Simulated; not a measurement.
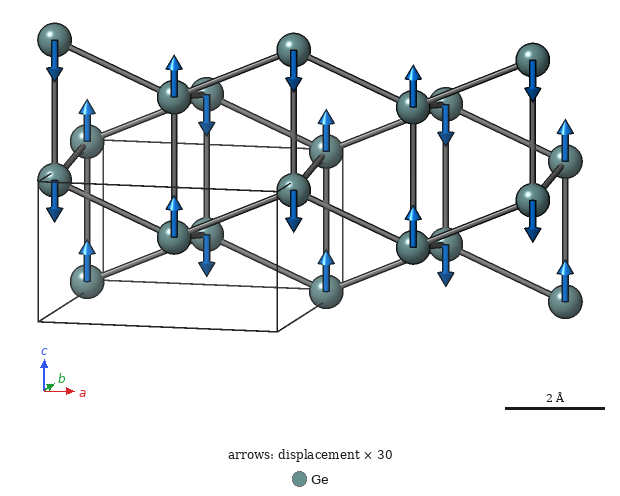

A symmetric starting cell of Ge. The blue arrows show how the atoms are displaced (without the part that the change of the cell carries along), magnified 30 times. Besides, the cell is strained by −0.7 % along b, −1.9 % along c, none along the third axis (volume −2.6 %). The picture is a ball-and-stick view of the conventional cell (2 times the calculation's cell), repeated 2 × 1 × 2 with one cell outlined, seen slightly off an axis. Lengths and directions refer to the drawn axes.

Computed with an electronic-structure code, DFT LDA, scalar-relativistic, plane waves, PAW. Set-up: plane-wave cutoff 420 eV; k-point mesh 16 × 16 × 16; occupations gaussian; smearing width 0.1 eV; no spin polarisation.

> How are the atoms displaced, and what does the calculation give?

Atoms are displaced by 0.03 Å relative to the cell. No relaxation follows. The starting cell wasn't computed here and needn't be at equilibrium, so pressure and forces aren't due to the change alone. The pressure is −2.5 GPa (not all of it need come from the change, since the unchanged cell can be under pressure at this level too). The principal stresses (compression positive) are −1.4 GPa along a, −2.6 GPa along c, −3.6 GPa along b. The largest forces, 0.046 eV/Å, act on 2 Ge atoms of the calculation's cell. Among the bonded contacts that change: Ge–Ge 2.874 → 2.821 Å, Ge–Ge 2.715 → 2.686 Å, Ge–Ge 2.676 → 2.664 Å. The space group stays Imma (No. 74).

The LDA single point behind this (2 atoms in its input) took 10 s of wall time on one thread (processor not recorded). The program was a development build.
